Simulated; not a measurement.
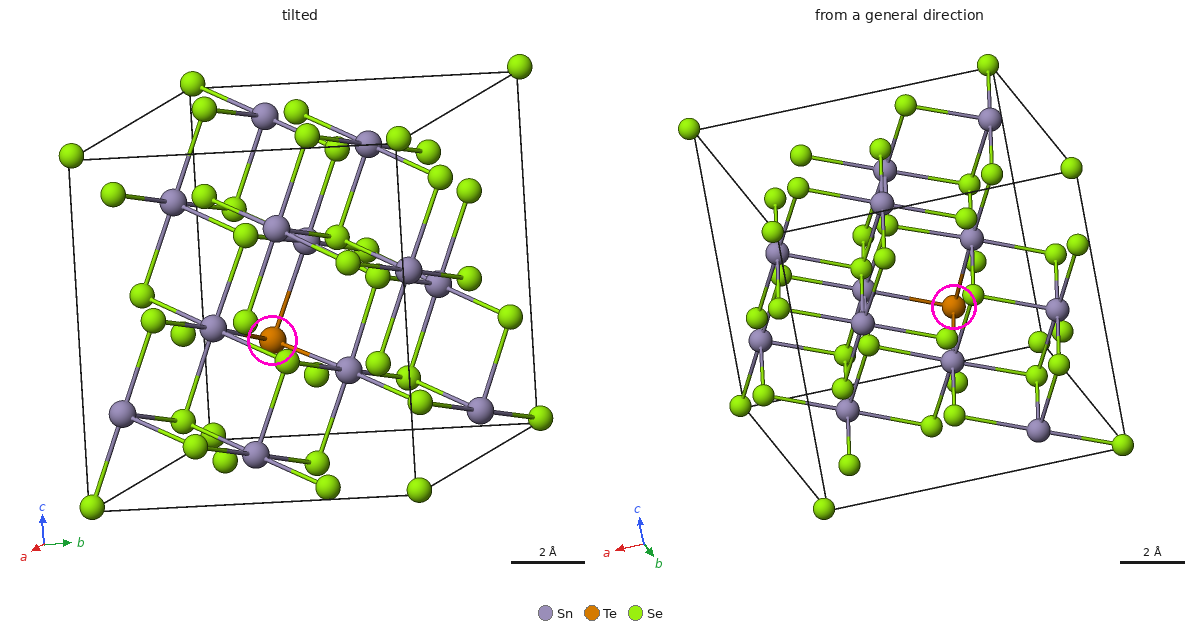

A ball-and-stick rendering, viewed slightly off an axis and from a general direction. One supercell is framed, with atoms on its boundary repeated. The host is SnSe2, in a cell of 36 sites, and the cell carries a charge of +1. A ring marks the defect's site.

What kind of defect was put in?

Answer. Tellurium on a selenium site (a substitutional impurity). It is bonded to three Sn in a trigonal pyramidal arrangement at about 3.0 Å.

All computed values are from DFT PBE, scalar-relativistic, plane waves, PAW. Settings: a basis cut at 420 eV, 2×2×2 k-mesh, Gaussian smearing of 0.01 eV, collinear spins.

Is there a net spin in the supercell?

Answer. Yes, 1.0 μB in the cell.

The atoms were relaxed in the host's cell with the program, DFT PBE, scalar-relativistic, plane waves, PAW.

Run time: the PBE relaxation behind this (36 atoms in its input) took 19 min (wall time) on 4 threads of Intel Xeon at 2.7 GHz, with a peak memory of 6.8 GiB. The machine was shared, and the program was a development build.
